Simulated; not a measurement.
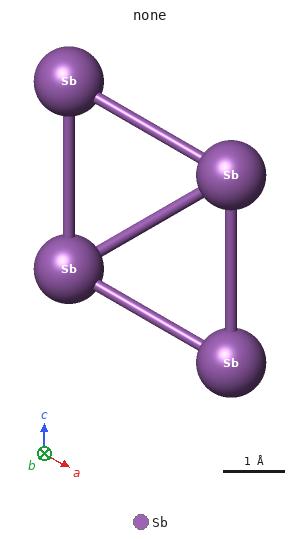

Crystalline Sb (set up in Im-3m), relaxed (cell and atoms) with several dispersion corrections. The picture shows the result with none. A ball-and-stick model of the cell of the calculation, seen along the b axis.

Computed with an electronic-structure code: PBE, built-in PAW. Set-up: plane-wave cutoff 420 eV; k-point mesh 10 × 10 × 10; occupations fermi-dirac; smearing width 0.05 eV; no spin polarisation; cell and atoms relaxed; force threshold 0.01 eV/Å.

```
dispersion correction  volume (Å³/atom)  a (Å)
                 none            27.505  3.294
                   D4            26.213  3.241
           D3(BJ)-ATM                 ?      ?
               D3(BJ)            26.170  3.239
```

> One row is withheld. What does the calculation give there?

With D3(BJ)-ATM the volume falls between D4 (26.213) and none (27.505). The calculation gives 26.331 Å³/atom (a = 3.246 Å). In order of volume: D3(BJ) < D4 < D3(BJ)-ATM < none; the spread is 5.1 %.

Whether another phase lies lower wasn't checked.

Timing: 4 timed runs behind this took 2.4 to 4.8 s of wall time each, on 2 threads of Arm Neoverse N1. For example: PBE+D4 cell relaxation, 2.4 s; PBE+D3(BJ) cell relaxation, 2.9 s; PBE cell relaxation, 4.8 s. This isn't a like-for-like benchmark. The hosts were shared with other jobs. The program was a development build.
